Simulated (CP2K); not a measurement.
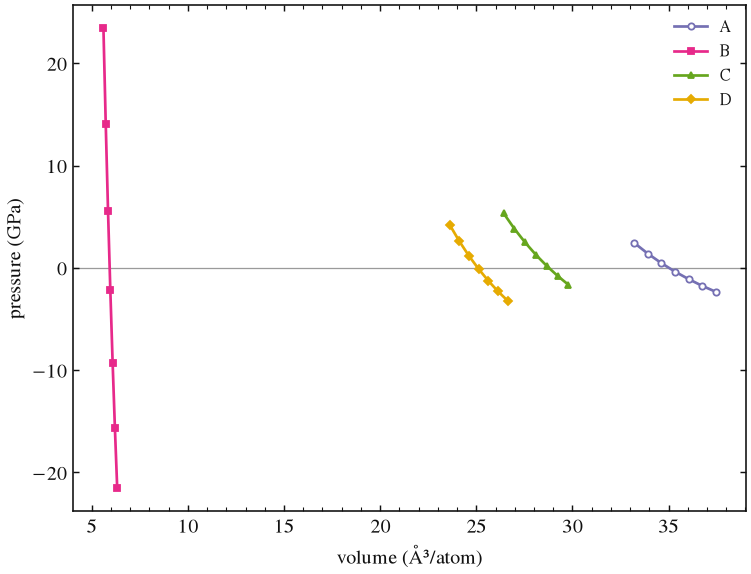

The figure shows the pressure against volume, with one curve for each compound, for BN, CdS, CdSe and CdTe (all in space group P6_3mc (No. 186)). The labels are replaced by letters.

Computed with CP2K 2026.2: DFT in Gaussian orbitals with a plane-wave density, no spin polarisation; energies at scaled volumes of the given cell, shape and fractions fixed, counted from the fit's minimum, third-order Birch-Murnaghan fit. Level: PBEsol.

```csv
setting,value
occupations,Fermi–Dirac
smearing width,0.05 eV
potentials,GTH PBE with UZH TZVP basis
density cutoff,6123 eV
```

Question: Which letter stands for which compound?

Answer: A: CdTe; B: BN; C: CdSe; D: CdS.

Keep in mind: the atomic fractions, and in a volume scan the shape, are frozen while scaling, which makes layered, chain and framework solids too stiff.

Run times: 4 timed runs behind this (PBEsol equation of state; inputs of 4 atoms) needed 59 s to 2.8 min of wall time each, on 4 threads of various Arm Neoverse and Intel Xeon processors. The hosts were shared, so the times are rough.
